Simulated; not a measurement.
The coordinates of a crystal:

```
CELL_PARAMETERS angstrom
2.45617 0.00000 0.00000
-1.22809 2.07393 0.00000
0.00000 0.00000 8.52380
ATOMIC_POSITIONS crystal
C 0.33333 0.66667 0.50000
C 0.66667 0.33333 0.50000
```

**Summarise the structure in words.**

The element is carbon. The cell holds two atoms. Each C atom is coordinated by three C in a trigonal planar arrangement at 1.38 to 1.41 Å. The contacts within bonding distance build C layers parallel to (001).

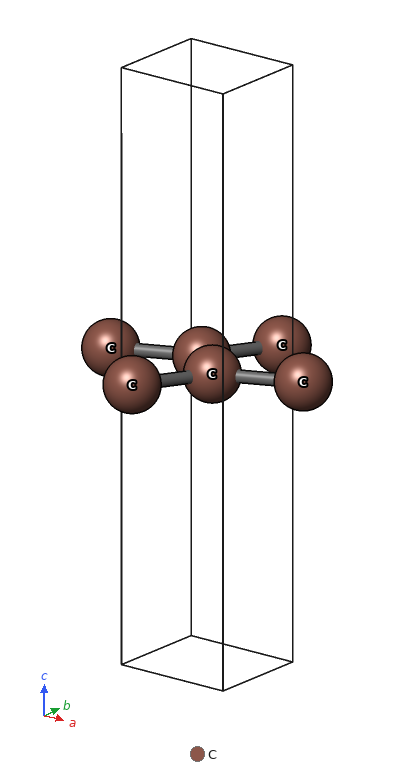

Drawn in the ball-and-stick manner and seen slightly off an axis. Atoms at the boundary of the simulation cell (the box) are drawn once for each face, edge or corner they touch. The bonded neighbours beyond the faces are included.

Provenance: a structure listed in the Materials Project. The cell was then strained or its atoms displaced on purpose. A calculation with the program used it as input.

At this level of theory the run's own cell isn't at rest (compressed, at 5 GPa), so its distances can differ from those at equilibrium, the more so the softer the solid.

Time and hardware: the r2SCAN single point behind this (2 atoms in its input) took 49 s of wall time on one thread of Intel Xeon at 2.5 GHz (Skylake/Cascade Lake), with a peak memory of 0.65 GiB. The host was shared, so the time is rough. The program was a development build.
